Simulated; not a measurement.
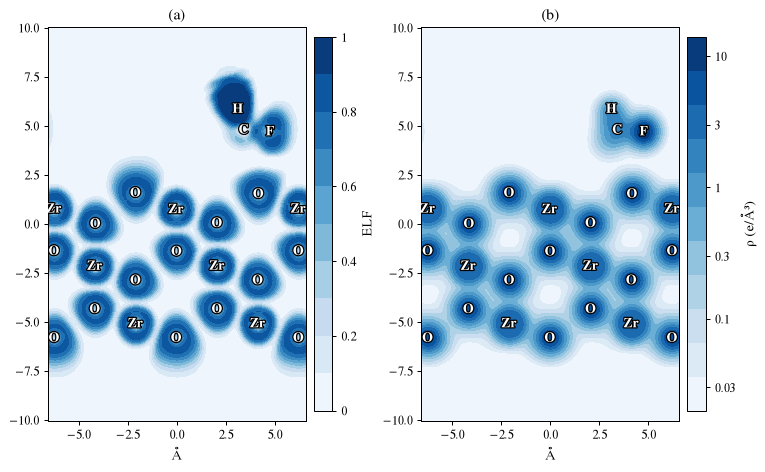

*Zr12HCO24F3 (slab). (a) ELF; (b) valence electron density on the (110) plane of the calculation cell, a cut from vacuum to vacuum.*

Relaxed with some atoms or directions held in place (force components of up to 0.9 eV/Å remain).

Method: DFT PBE+D3(BJ), scalar-relativistic, plane waves, PAW.

The calculation's input:

```
crystal:
  lattice:
    - [7.1949024962, 0.0, 0.0]
    - [-3.5974512481, 6.2309683394, 0.0]
    - [0.0, 0.0, 26.9131666103]
  atoms:
    - { symbol: O, position: [0.5, 0.5, 0.2972522749] }
    - { symbol: O, position: [0.5, 0.0, 0.2972522749] }
    - { symbol: O, position: [0.0, 0.5, 0.2972522749] }
    - { symbol: O, position: [0.0, 0.0, 0.2972522749] }
    - { symbol: Zr, position: [0.3333333333, 0.1666666667, 0.3245373087] }
    - { symbol: Zr, position: [0.3333333333, 0.6666666667, 0.3245373087] }
    - { symbol: Zr, position: [0.8333333333, 0.1666666667, 0.3245373087] }
    - { symbol: Zr, position: [0.8333333333, 0.6666666667, 0.3245373087] }
    - { symbol: O, position: [0.6666666667, 0.3333333333, 0.3518223426] }
    - { symbol: O, position: [0.6666666667, 0.8333333333, 0.3518223426] }
    - { symbol: O, position: [0.1666666667, 0.3333333333, 0.3518223426] }
    - { symbol: O, position: [0.1666666667, 0.8333333333, 0.3518223426] }
    - { symbol: O, position: [0.8333333333, 0.6666666667, 0.4063924102] }
    - { symbol: O, position: [0.8333333333, 0.1666666667, 0.4063924102] }
    - { symbol: O, position: [0.3333333333, 0.6666666667, 0.4063924102] }
    - { symbol: O, position: [0.3333333333, 0.1666666667, 0.4063924102] }
    - { symbol: Zr, position: [0.6666666667, 0.3333333333, 0.4334226555] }
    - { symbol: Zr, position: [0.6666666667, 0.8333333333, 0.4334226555] }
    - { symbol: Zr, position: [0.1666666667, 0.3333333333, 0.4334226555] }
    - { symbol: Zr, position: [0.1666666667, 0.8333333333, 0.4334226555] }
    - { symbol: O, position: [0.0, 0.5, 0.4611615136] }
    - { symbol: O, position: [0.0, 0.0, 0.4611615136] }
    - { symbol: O, position: [0.5, 0.5, 0.4611615136] }
    - { symbol: O, position: [0.5, 0.0, 0.4611615136] }
    - { symbol: O, position: [0.1666666667, 0.8333333333, 0.5137747455] }
    - { symbol: O, position: [0.1666666667, 0.3333333333, 0.5137747455] }
    - { symbol: O, position: [0.6666666667, 0.8333333333, 0.5137747455] }
    - { symbol: O, position: [0.6666666667, 0.3333333333, 0.5137747455] }
    - { symbol: Zr, position: [0.0, 0.5, 0.5412383166] }
    - { symbol: Zr, position: [0.0, 0.0, 0.5412383166] }
    - { symbol: Zr, position: [0.5, 0.5, 0.5412383166] }
    - { symbol: Zr, position: [0.5, 0.0, 0.5412383166] }
    - { symbol: O, position: [0.3333333333, 0.6666666667, 0.5709241554] }
    - { symbol: O, position: [0.3333333333, 0.1666666667, 0.5709241554] }
    - { symbol: O, position: [0.8333333333, 0.6666666667, 0.5709241554] }
    - { symbol: O, position: [0.8333333333, 0.1666666667, 0.5709241554] }
    - { symbol: F, position: [0.8312046629, 0.4791580082, 0.6627007953] }
    - { symbol: C, position: [0.7277481411, 0.270117468, 0.6798113794] }
    - { symbol: F, position: [0.8333333333, 0.1666666667, 0.6627007953] }
    - { symbol: F, position: [0.5187064272, 0.1645277292, 0.6627007953] }
    - { symbol: H, position: [0.7277481411, 0.270117468, 0.7210328386] }
basis:
  ecutwfc: 420
kpoints:
  mp_grid: { grid: [3, 3, 1] }
hamiltonian:
  xc: pbe
  dispersion: d3bj
scf:
  occupations: { method: gaussian, width: 0.05 }
output:
  forces: true
  eigenvalues: true
  write_density: true
  write_potential: true
  elf: true
  volumetric_format: npy
relax:
  adjacent_minimum: "off"
  f_tol: 0.04
  max_steps: 100
  constraints: [{ sites: [0, 1, 2, 3, 4, 5, 6, 7, 8, 9, 10, 11, 12, 13, 14, 15] }]
efield:
  axis: 3
  dipole_correction: true
  ramp_width: 0.04
```

Launched as:

```sh
dft run input.yaml --threads 8 --pin off --max-ram 20480MiB --backend cpu --events-out ev --progress --plain --runs-dir out
```

The fields are those of the run's last geometry, not of the input's.

**Read the bonding off the picture.**

The section cuts through O, Zr, C, F and H sites. C–H (1.10 Å): ρ at the midpoint is about 2.2 e/Å³; the ELF is about 1 at the midpoint: an ordinary covalent bond to hydrogen. C–F (1.35 Å): ρ at the midpoint is about 2.4 e/Å³; the ELF peaks at about 0.80 between the atoms; a shared but strongly polarised pair. Zr–O (2.15 Å): ρ at the midpoint is about 0.6 e/Å³; the ELF peaks at about 0.85 in the valence shell of O, 0.6 Å from its nucleus, and drops to about 0.25 between the two atoms; no localised pair shows between them. Zr–O (2.20 Å): ρ at the midpoint is about 0.54 e/Å³; the ELF peaks at about 0.85 in the valence shell of O, 0.6 Å from its nucleus, and drops to about 0.20 between the two atoms (no localised pair shows between them). Zr–O (2.24 Å): the density is about 0.5 e/Å³ at the midpoint; the ELF peaks at about 0.85 in the valence shell of O, 0.6 Å from its nucleus, and drops to about 0.20 between the two atoms; no shared electron pair shows on this line. The density dies away to nearly zero in the vacuum. The ELF also peaks beside F, away from the bonds: lone-pair regions. The features right at Zr lie inside the PAW spheres, where the map follows smoothed inner orbitals and isn't to be read closely.

**Metal or insulator at this level of theory?**

It is gapped, with a Kohn–Sham gap of 3.6 eV at the computed k-points, an upper bound to the gap of this method.

Cost: the PBE+D3(BJ) relaxation behind this (41 atoms in its input) needed 6.8 min of wall time on 8 threads of Arm Neoverse V2, with a peak memory of 5 GiB. The host was shared, and the program was a development build.
